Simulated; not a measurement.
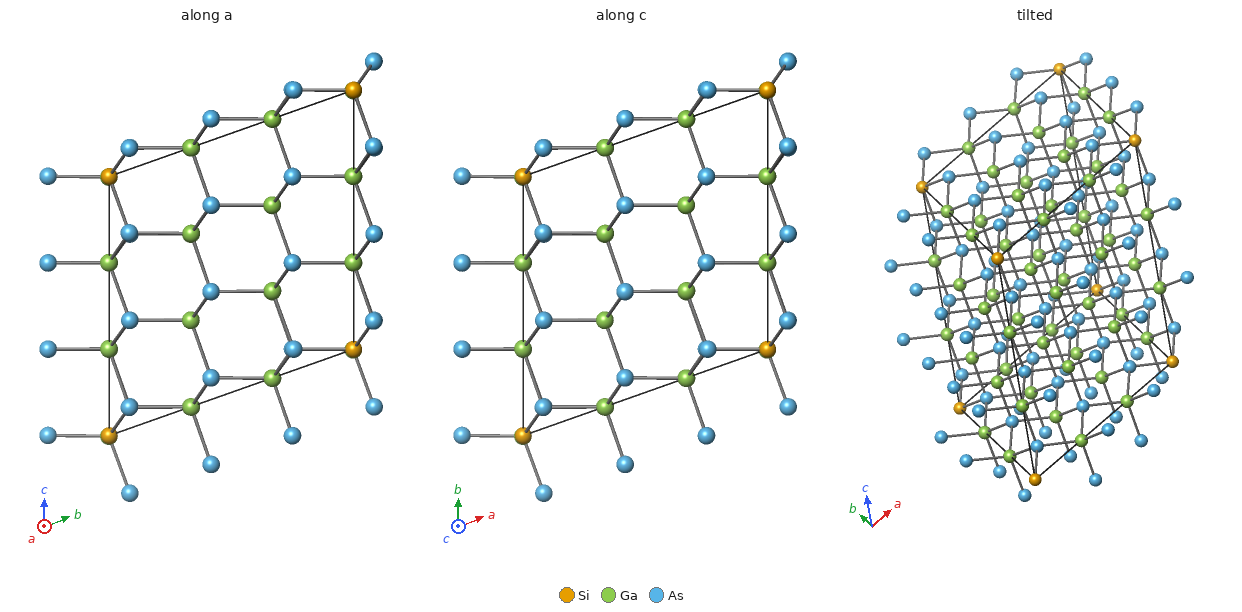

The image is a ball-and-stick drawing of a crystal, viewed along the a axis, along the c axis and slightly off an axis. The wireframe shows the simulation cell. A few atoms beyond the faces are included.

Pairs joined by sticks: As–Ga up to 3.08 Å, As–Si up to 2.67 Å (cut-off distances).

The composition is Ga26SiAs27.

Question: What is the coordination of Ga?

Answer: Each Ga has four As in a tetrahedral arrangement.

Question: What is the topology of the bonding, in broad terms?

Answer: The bonds build a three-dimensional framework.

The structure comes from a structure as deposited in the Crystallography Open Database, repeated into a supercell with a point defect put in. The atoms were relaxed in a fixed cell with the program, DFT, PBE, plane-wave PAW, scalar-relativistic, frozen cores.

The run behind this (54 atoms in its input) took 6.2 min of wall time on 4 threads of Arm Neoverse V1, with a peak memory of 5.4 GiB. The host was shared, so the time is rough. The program was a development build.
